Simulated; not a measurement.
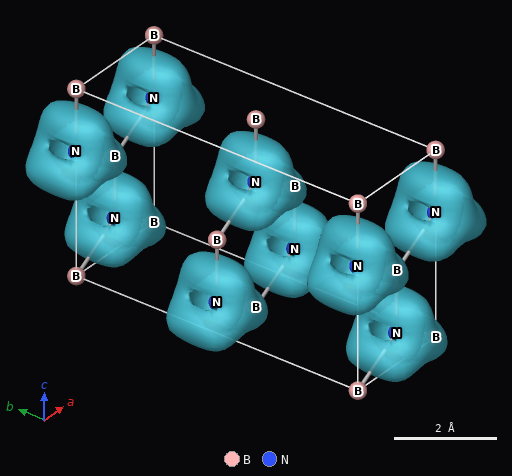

The picture shows: BN. Isosurface of the ELF at 0.75 (cyan), seen at an oblique angle. Only the valence region is drawn (cores and ρ < 0.01 e/Å³ removed). Sticks mark near contacts.

Space group Fmm2; a cell that goes back to a database of computed crystals (as listed there, or changed since), not necessarily the ambient phase.

The calculation used DFT r2SCAN, scalar-relativistic, plane waves, PAW.

In a PAW calculation such maps are meaningful between the atoms, not at the nuclei.

```
B N
1.0
     2.50160    0.00000    0.00000
     0.00000    6.96485    0.00000
     0.00000    0.00000    4.32890
B N
4 4
Direct
  0.00000 0.00000 0.00007
  0.50000 0.50000 0.00007
  0.50000 0.00000 0.50007
  0.00000 0.50000 0.50007
  0.50000 0.00000 0.16663
  0.00000 0.50000 0.16663
  0.00000 0.00000 0.66663
  0.50000 0.50000 0.66663
```

> Identify the bonds, lone pairs and shells in this picture.

The ELF exceeds this value in four regions on N in which the atom's valence shell and bonds are merged, counted in one cell of 8 atoms. Regions shared between cells count once. Along the contacts the grid gives the following. B–N (1.44 Å): the ELF peaks at about 0.95 between the atoms, as expected for a shared but strongly polarised pair.

Timing: the r2SCAN single point behind this (2 atoms in its input) took 60 s on one thread of AMD EPYC 7R43 (Zen 3), with a peak memory of 0.5 GiB. Command: `dft run input.yaml --threads 1 --pin off --max-ram 2560MiB --backend cpu --events-out ev --progress --plain --runs-dir out`. The host was shared, and the program was a development build.
